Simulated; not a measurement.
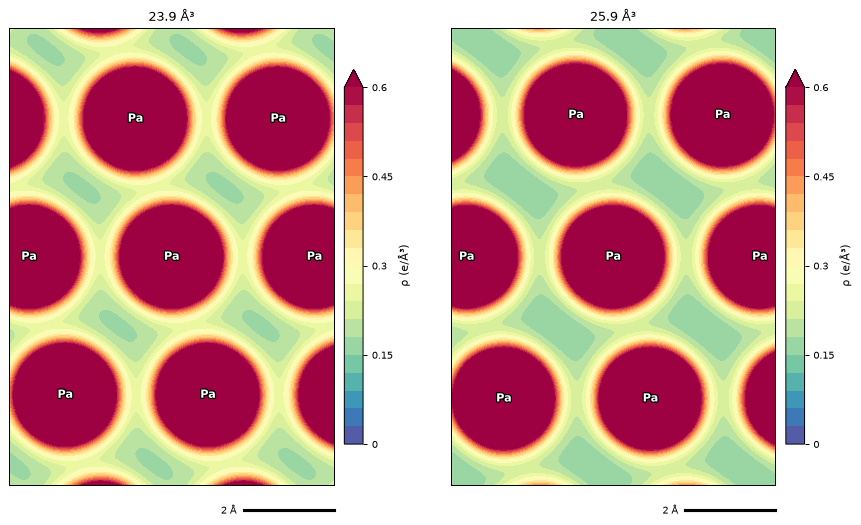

Pa. The valence pseudo-density of cells scaled evenly to different volumes (given per atom above each panel), on the (100) plane of each (indices in the axes of the cell below), at one length scale and on one colour scale.

Theory: Kohn-Sham DFT of a periodic cell, r2SCAN, built-in PAW.

The density is the valence pseudo-density of a PAW calculation; it isn't the true density close to the nuclei.

The largest cell:

```
Pa
1.0
    -1.98833    1.98833    1.64031
     1.98833   -1.98833    1.64031
     1.98833    1.98833   -1.64031
Pa
1
Direct
  0.00000 0.00000 0.00000
```

| volume (Å³/atom) | Pa–Pa contact in the plane (Å) | ρ at its midpoint (e/Å³) | pressure (GPa) | 
| --- | --- | --- | --- |
| 23.94 | 3.170 | 0.254 | 2.0 | 
| 25.44 | 3.234 | ? | ? | 
| 25.94 | 3.255 | 0.221 | −5.6 | 

### What values belong in the row with question marks?

Over the known rows ln ρ falls by 1.64 per Å of Pa–Pa distance (the line through the two), which gives 0.229 e/Å³ at 3.234 Å; the calculation gives 0.229 e/Å³. For the pressure, a straight line in volume between the neighbouring rows gives −3.7 GPa; the calculation gives −3.9.

Time and hardware: 3 timed runs behind this (r2SCAN single point) took 9.3 to 11 s of wall time each, on 2 threads of Arm Neoverse V1. Launch command: `dft run input.yaml --threads 2 --pin off --max-ram 5632MiB --backend cpu --events-out ev --progress --plain --runs-dir out`. The hosts were shared, so the times are rough. The program was a development build.
